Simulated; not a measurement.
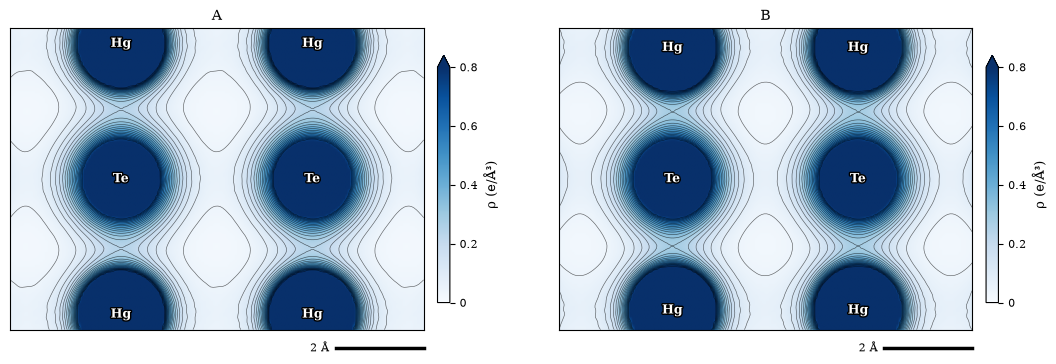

HgTe. The valence charge density (pseudo) of two cells that differ in size, on the (101̄) plane of each (indices in the axes of the calculation cell), at one length scale and on one colour scale: A has 29.1 Å³ an atom and B 26.6.

Level of theory: DFT r2SCAN, scalar-relativistic, plane waves, PAW.

The larger cell:

```cif
data_structure
_symmetry_space_group_name_H-M 'P 1'
_symmetry_Int_Tables_number 1
_cell_length_a 4.3518
_cell_length_b 4.3518
_cell_length_c 4.3518
_cell_angle_alpha 60.000
_cell_angle_beta 60.000
_cell_angle_gamma 60.000
_cell_volume 58.28
loop_
_atom_site_label
_atom_site_type_symbol
_atom_site_fract_x
_atom_site_fract_y
_atom_site_fract_z
_atom_site_occupancy
Hg1 Hg 0.00000 0.00000 0.00000 1
Te1 Te 0.50000 0.50000 0.50000 1
```

The smaller cell: a = 4.221 Å, b = 4.221 Å, c = 4.221 Å, α = 60.00°, β = 60.00°, γ = 60.00°.

What changes from the larger cell to the smaller?

From the larger cell to the smaller, the shortest Hg–Te contact goes from 3.08 to 2.98 Å, and the density at its midpoint from 0.24 to 0.28 e/Å³; the pressure goes from −1.5 to 3.8 GPa.

Cost: of two timed runs behind this (r2SCAN single point; inputs of 2 atoms), the shorter needed 27 s of wall time and the longer 29 s, on one thread of Intel Xeon at 2.5 GHz (Skylake/Cascade Lake). The hosts were shared with other jobs. The program was a development build.
